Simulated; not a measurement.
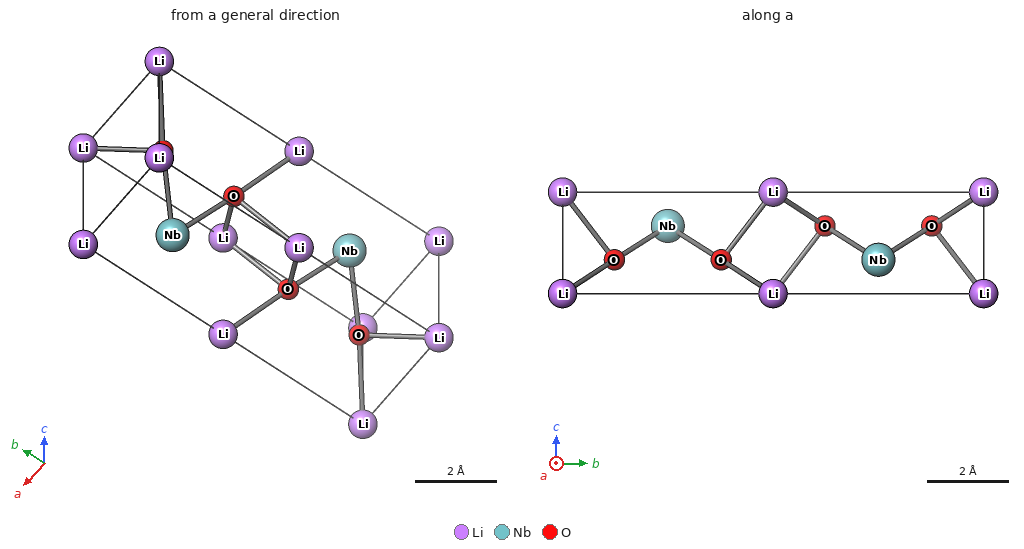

Drawn in the ball-and-stick manner and seen from a general direction and along the a axis. One conventional unit cell is framed, with atoms on its boundary repeated.

Cell parameters: a = 2.903 Å, b = 10.435 Å, c = 2.903 Å, α = 90.00°, β = 120.00°, γ = 90.00°.

**What composition does the cell have?**

LiNbO$_{2}$. The cell holds 2 Li, 2 Nb, 4 O, counting shared atoms by their share.

**Give the space group.**

P2_1/m (No. 11), with Li on 2a, Nb on 2e and O on 4f.

**How far does the bonding extend?**

With all bonds counted the structure is a three-dimensional framework. Leaving out the bonds to Li, what remains is NbO2 layers parallel to (010).

Starting structure: a structure as deposited in the Crystallography Open Database. The cell was then strained or its atoms displaced on purpose. It went into a calculation with the program.

Time and hardware: the r2SCAN single point behind this (8 atoms in its input) needed 56 s of wall time on 2 threads of Intel Xeon Platinum 8259CL (Skylake/Cascade Lake), with a peak memory of 1 GiB. The host was shared, and the program was a development build.
